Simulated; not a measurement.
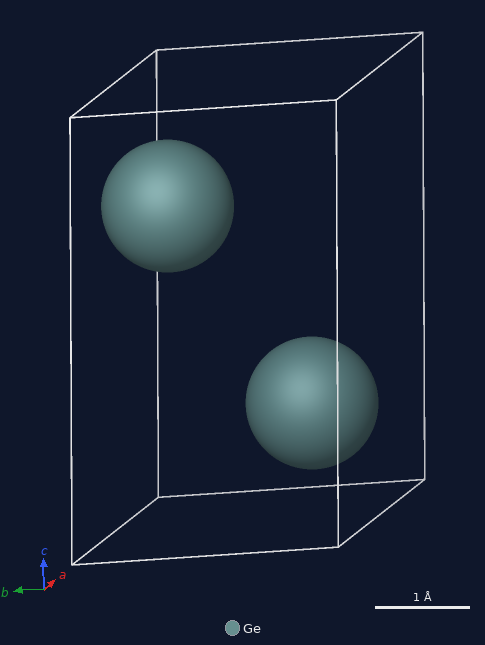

The crystal in a spheres-only representation, seen from a general direction. The unit cell is drawn as a box.

Ge, a = 3.15 Å, b = 2.95 Å, c = 4.93 Å, α = 89.75°, β = 90.47°, γ = 122.29°.

The calculation used DFT PBEsol, scalar-relativistic, plane waves, PAW, with plane-wave cutoff 420 eV, k-points about 0.17 Å⁻¹ apart, Gaussian smearing of 0.1 eV, no spin polarisation.

**What is the band gap, if any?**

No gap: in this calculation bands cross the Fermi level.

**What pressure does the calculation give for this cell?**

The computed pressure is -3.2 GPa (stretched: it would shrink). The stress isn't hydrostatic: its largest component is 4.6 GPa in size.

The structure was taken from a structure listed in the Materials Project. The cell was then strained or its atoms displaced on purpose. The program was used for an electronic-structure calculation on it.

Run time: the PBEsol single point behind this (2 atoms in its input) took 30 s on one thread (processor not recorded). Launch command: `dft run input.yaml --threads 1 --pin off --max-ram 1331MiB --backend cpu --events-out ev --progress --plain --runs-dir out`. The program was a development build.
